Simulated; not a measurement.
# TiSi2: what the fields show

```
CELL_PARAMETERS angstrom
3.51705 0.00000 0.00000
0.00000 13.34825 0.00000
0.00000 0.00000 3.55562
ATOMIC_POSITIONS crystal
Ti 0.50000 0.60248 0.75000
Ti 0.00000 0.89752 0.25000
Ti 0.00000 0.10248 0.75000
Ti 0.50000 0.39752 0.25000
Si 0.50000 0.94001 0.75000
Si 0.00000 0.55999 0.25000
Si 0.00000 0.75028 0.75000
Si 0.50000 0.74972 0.25000
Si 0.00000 0.44001 0.75000
Si 0.50000 0.05999 0.25000
Si 0.50000 0.25028 0.75000
Si 0.00000 0.24972 0.25000
```

Space group Cmcm; a cell that goes back to a database of computed crystals (as listed there, or changed since), not necessarily the ambient phase; computed without spin polarisation.

Computed with DFT PBEsol, scalar-relativistic, plane waves, PAW.

The density is the valence pseudo-density of a PAW calculation; it isn't the true density close to the nuclei.

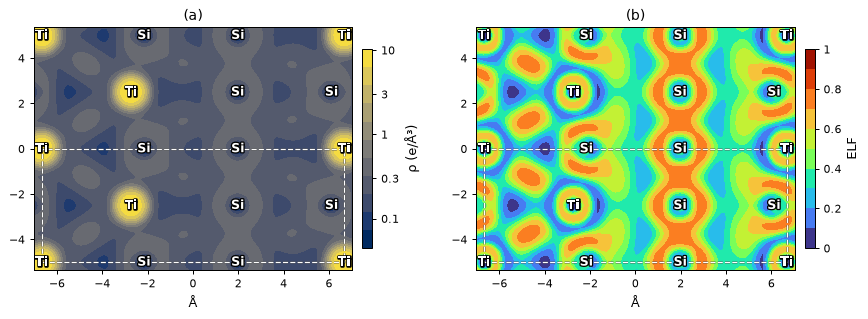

Figure 1. (a) valence pseudo-density; (b) electron localisation function on the (101) plane of the conventional cell.

Question: Describe what can be read from this map.

Answer:
- The section cuts through Ti and Si sites.
- Ti–Si (2.56 Å): the density is about 0.32 e/Å³ at the midpoint; the ELF peaks at about 0.75 in the valence shell of Si, 0.9 Å from its nucleus, and is about 0.40 at the midpoint.
- Si–Si (2.50 Å): ρ at the midpoint is about 0.4 e/Å³; the ELF peaks at about 0.75 between the atoms.
- Between the atoms the lowest density in this plane is 0.1 e/Å³.
- The features right at Ti lie inside the PAW spheres, where the map follows smoothed inner orbitals and isn't to be read closely.

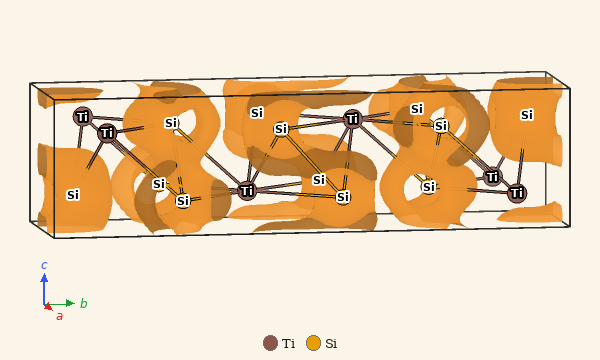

Figure 2. Isosurface of the ELF at 0.65 (orange), seen slightly off an axis. Only the valence region is drawn (cores and ρ < 0.01 e/Å³ removed). Sticks mark near contacts.

Question: What do the ELF domains correspond to?

Answer: The surface consists of channels that run through the cell in one direction and sheets that run through the cell in two directions, counted in one cell of 12 atoms. Regions shared between cells count once. Profiles from the grid: Si–Si (2.39 Å): the ELF peaks at about 0.70 between the atoms.

Question: Metal or insulator at this level of theory?

Answer: It is gapless in this calculation (a metal or semimetal).

Timing: a run of the PBEsol single point behind this (12 atoms in its input) took 38 s of wall time on one thread of Intel Xeon 6975P-C (Granite Rapids), with a peak memory of 0.9 GiB. Command: `dft run input.yaml --threads 1 --pin off --max-ram 2560MiB --backend cpu --events-out ev --progress --plain --runs-dir out`. The host was shared with other jobs. The program was a development build.
